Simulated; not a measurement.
Consider MnSi47 (cell with a defect).

The calculation's input:

```
crystal:
  lattice:
    - [-3.8512806405, -6.6706137437, 6.3650226989]
    - [7.7025612811, 1.0e-10, 6.3650226989]
    - [-3.8512806406, 6.6706137436, 6.3650226989]
  atoms:
    - { symbol: Mn, position: [0.5209769799, 0.1876436466, 0.3543103133], spin: 4.0 }
    - { symbol: Si, position: [0.3543103133, 0.0209769799, 0.6876436466] }
    - { symbol: Si, position: [0.6876436466, 0.3543103133, 0.0209769799] }
    - { symbol: Si, position: [0.3543103133, 0.5209769799, 0.1876436466] }
    - { symbol: Si, position: [0.6876436466, 0.8543103133, 0.5209769799] }
    - { symbol: Si, position: [0.8543103133, 0.0209769799, 0.1876436466] }
    - { symbol: Si, position: [0.1876436466, 0.3543103133, 0.5209769799] }
    - { symbol: Si, position: [0.5209769799, 0.6876436466, 0.8543103133] }
    - { symbol: Si, position: [0.0209769799, 0.1876436466, 0.8543103133] }
    - { symbol: Si, position: [0.0209769799, 0.6876436466, 0.3543103133] }
    - { symbol: Si, position: [0.8543103133, 0.5209769799, 0.6876436466] }
    - { symbol: Si, position: [0.1876436466, 0.8543103133, 0.0209769799] }
    - { symbol: Si, position: [0.6876436466, 0.5209769799, 0.3543103133] }
    - { symbol: Si, position: [0.5209769799, 0.3543103133, 0.6876436466] }
    - { symbol: Si, position: [0.8543103133, 0.6876436466, 0.0209769799] }
    - { symbol: Si, position: [0.5209769799, 0.8543103133, 0.1876436466] }
    - { symbol: Si, position: [0.8543103133, 0.1876436466, 0.5209769799] }
    - { symbol: Si, position: [0.0209769799, 0.3543103133, 0.1876436466] }
    - { symbol: Si, position: [0.3543103133, 0.6876436466, 0.5209769799] }
    - { symbol: Si, position: [0.6876436466, 0.0209769799, 0.8543103133] }
    - { symbol: Si, position: [0.1876436466, 0.5209769799, 0.8543103133] }
    - { symbol: Si, position: [0.1876436466, 0.0209769799, 0.3543103133] }
    - { symbol: Si, position: [0.0209769799, 0.8543103133, 0.6876436466] }
    - { symbol: Si, position: [0.3543103133, 0.1876436466, 0.0209769799] }
    - { symbol: Si, position: [0.6456896867, 0.3123563534, 0.4790230201] }
    - { symbol: Si, position: [0.4790230201, 0.1456896867, 0.8123563534] }
    - { symbol: Si, position: [0.8123563534, 0.4790230201, 0.1456896867] }
    - { symbol: Si, position: [0.4790230201, 0.6456896867, 0.3123563534] }
    - { symbol: Si, position: [0.8123563534, 0.9790230201, 0.6456896867] }
    - { symbol: Si, position: [0.9790230201, 0.1456896867, 0.3123563534] }
    - { symbol: Si, position: [0.3123563534, 0.4790230201, 0.6456896867] }
    - { symbol: Si, position: [0.6456896867, 0.8123563534, 0.9790230201] }
    - { symbol: Si, position: [0.1456896867, 0.3123563534, 0.9790230201] }
    - { symbol: Si, position: [0.1456896867, 0.8123563534, 0.4790230201] }
    - { symbol: Si, position: [0.9790230201, 0.6456896867, 0.8123563534] }
    - { symbol: Si, position: [0.3123563534, 0.9790230201, 0.1456896867] }
    - { symbol: Si, position: [0.8123563534, 0.6456896867, 0.4790230201] }
    - { symbol: Si, position: [0.6456896867, 0.4790230201, 0.8123563534] }
    - { symbol: Si, position: [0.9790230201, 0.8123563534, 0.1456896867] }
    - { symbol: Si, position: [0.6456896867, 0.9790230201, 0.3123563534] }
    - { symbol: Si, position: [0.9790230201, 0.3123563534, 0.6456896867] }
    - { symbol: Si, position: [0.1456896867, 0.4790230201, 0.3123563534] }
    - { symbol: Si, position: [0.4790230201, 0.8123563534, 0.6456896867] }
    - { symbol: Si, position: [0.8123563534, 0.1456896867, 0.9790230201] }
    - { symbol: Si, position: [0.3123563534, 0.6456896867, 0.9790230201] }
    - { symbol: Si, position: [0.3123563534, 0.1456896867, 0.4790230201] }
    - { symbol: Si, position: [0.1456896867, 0.9790230201, 0.8123563534] }
    - { symbol: Si, position: [0.4790230201, 0.3123563534, 0.1456896867] }
  host:
    lattice:
      - [3.8512806406, 0.0, 0.0]
      - [-1.9256403203, 3.3353068718, 0.0]
      - [0.0, 0.0, 6.3650226989]
    atoms:
      - { symbol: Si, position: [0.3333333333, 0.6666666667, 0.0629309398] }
      - { symbol: Si, position: [0.6666666667, 0.3333333333, 0.5629309398] }
      - { symbol: Si, position: [0.3333333333, 0.6666666667, 0.4370690602] }
      - { symbol: Si, position: [0.6666666667, 0.3333333333, 0.9370690602] }
basis:
  ecutwfc: 420
  xc_grid: 2
kpoints:
  mp_grid: { grid: [2, 2, 2], shift: [0.5, 0.5, 0.5] }
hamiltonian:
  xc: pbe
scf:
  occupations: { method: gaussian, width: 0.02 }
output:
  forces: true
  stress: false
  eigenvalues: true
  populations: true
  charged_corrections:
    defect_position: [0.52097698, 0.18764365, 0.35431031]
    epsilon: [[12.6179, 0.0, 0.0], [0.0, 12.6179, 0.0], [0.0, 0.0, 13.7067]]
  write_density: true
  write_potential: true
  elf: true
  volumetric_format: npy
magnetization:
  spin_polarized: true
relax:
  adjacent_minimum: "off"
  f_tol: 0.025
  max_steps: 45
```

Launched as:

```sh
dft run input.yaml --threads 4 --pin off --max-ram 10240MiB --backend cpu --events-out ev --progress --plain --runs-dir out
```

The fields are those of the relaxed geometry.

Spin-polarised.

All numbers below come from DFT PBE, scalar-relativistic, plane waves, PAW.

Predict the valence pseudo-density, electron localisation function and spin density between the atoms.

Answer. Si–Si (2.38 Å): ρ at the midpoint is about 0.55 e/Å³; the ELF peaks at about 0.95 between the atoms, as expected for localised, covalent bonding.
The largest spin moments sit on Mn: +2.9 μB in one cell of 48 atoms, with smaller moments on Si (up to −0.06 μB): a single local moment. The cell of the calculation (48 atoms) carries 3.0 μB of net spin moment.

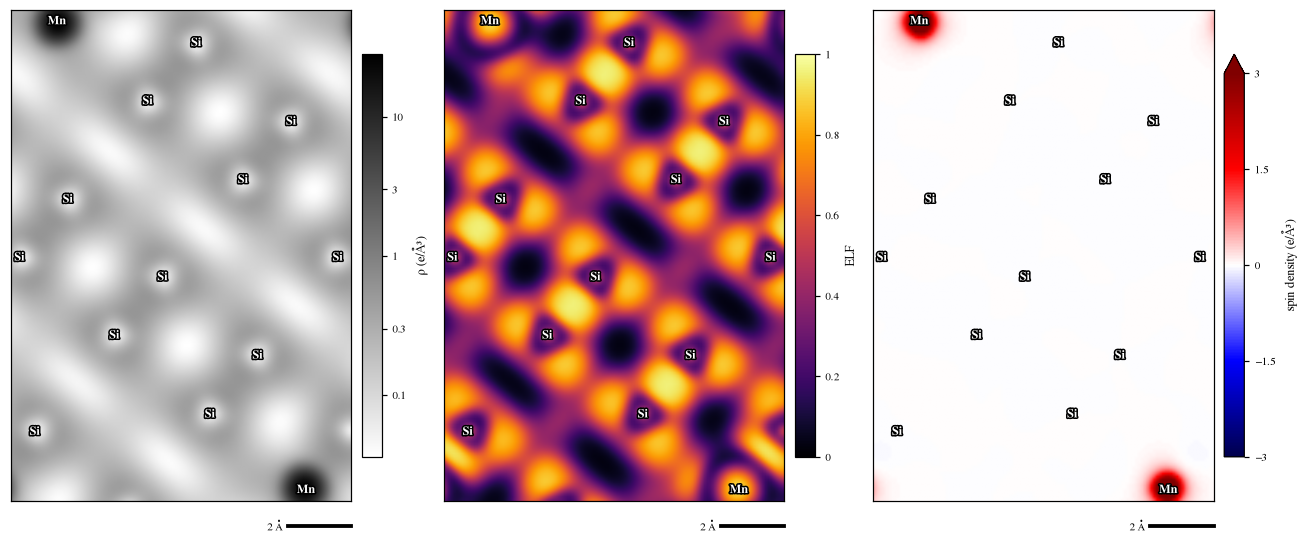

Computed valence pseudo-density, electron localisation function and spin density on the (011̄) plane of the calculation cell, in this order. 

Core electrons are frozen (PAW), and the valence fields are smoothed inside the atomic spheres.

A run of the PBE relaxation behind this (48 atoms in its input) needed 3.3 min of wall time on 4 threads of Arm Neoverse V2, with a peak memory of 2.9 GiB. The machine was shared with other jobs. The program was a development build.
